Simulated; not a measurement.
```
CELL_PARAMETERS angstrom
5.71206 0.00000 0.00000
0.00000 5.71206 0.00000
0.00000 0.00000 5.71206
ATOMIC_POSITIONS crystal
Ca 0.00000 0.00000 0.00000
Ca 0.50000 0.50000 0.00000
Ca 0.50000 0.00000 0.50000
Ca 0.00000 0.50000 0.50000
S 0.50000 0.00000 0.00000
S 0.00000 0.50000 0.00000
S 0.00000 0.00000 0.50000
S 0.50000 0.50000 0.50000
```

Space group Fm-3m.

Theory: DFT PBE, scalar-relativistic, plane waves, PAW.

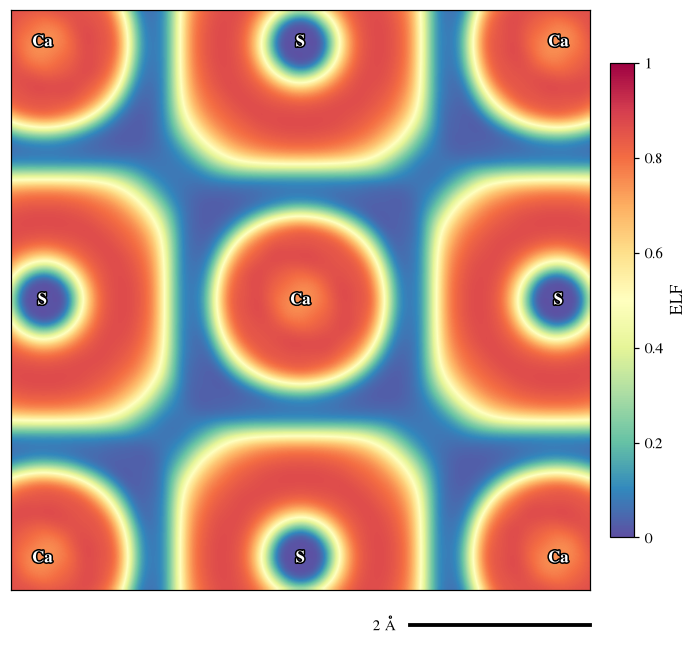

CaS. Electron localisation function on the (010) plane of the conventional cell.

Core electrons are frozen (PAW), and the valence fields are smoothed inside the atomic spheres.

Read the bonding off the picture.

Atoms in the plane: Ca and S.
Ca–S (2.86 Å): the ELF peaks at about 0.85 in the valence shell of S, 0.9 Å from its nucleus, and is about 0.30 at the midpoint: an ionic contact with no shared pair.
The features right at Ca lie inside the PAW spheres, where the map follows smoothed inner orbitals and isn't to be read closely.

Cost: a run of the PBE single point behind this (2 atoms in its input) took 11 s (wall time) on one thread of Arm Neoverse V1. The command was `dft run input.yaml --threads 1 --pin off --max-ram 2560MiB --backend cpu --events-out ev --progress --plain --runs-dir out`. The host was shared, so the time is rough. The program was a development build.
